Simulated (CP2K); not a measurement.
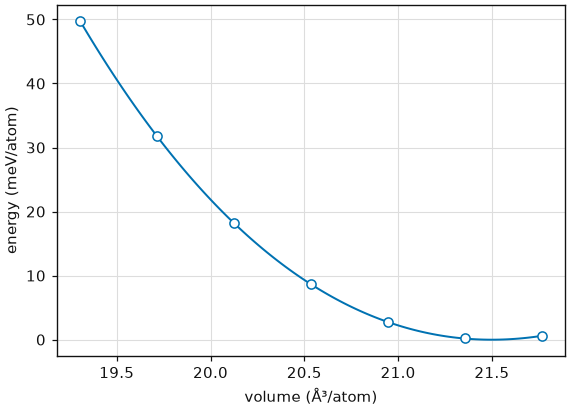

Plotted: energy against volume.

Calculation (CP2K 2026.2): DFT in Gaussian orbitals with a plane-wave density, no spin polarisation; energies at scaled volumes of the given cell, shape and fractions fixed, counted from the fit's minimum, third-order Birch-Murnaghan fit. Level: PBE.

Q: For which of these solids was it computed?
A. GeS, Pnma (No. 62)
B. LiCl, Fm-3m (No. 225)
C. SiC, P6_3mc (No. 186)

A: A, GeS: energy from 0.18 meV/atom to 49.81 meV/atom, V0 21.5 Å³/atom, B0 59.5 GPa. The others give: SiC, energy from 0.17 meV/atom to 42.66 meV/atom, V0 10.5 Å³/atom, B0 211 GPa; LiCl, energy from 0.00 meV/atom to 26.37 meV/atom, V0 17.88 Å³/atom, B0 30.1 GPa.

For GeS, limits of the calculation: shape and atomic fractions are frozen while scaling, which makes layered, chain and framework solids too stiff.

For LiCl, limits of the calculation: the fit and the printed pressures don't fully agree, or the minimum lies near the end of the range.

For SiC, limits of the calculation: shape and atomic fractions are frozen while scaling, which makes layered, chain and framework solids too stiff.

Time and hardware: 3 timed runs behind this (PBE equation of state; inputs of 2 to 8 atoms) needed 2.2 to 3.8 min of wall time each, on 1 to 3 threads of various Arm Neoverse and Intel Xeon processors. The hosts were shared with other jobs, which can slow a run.
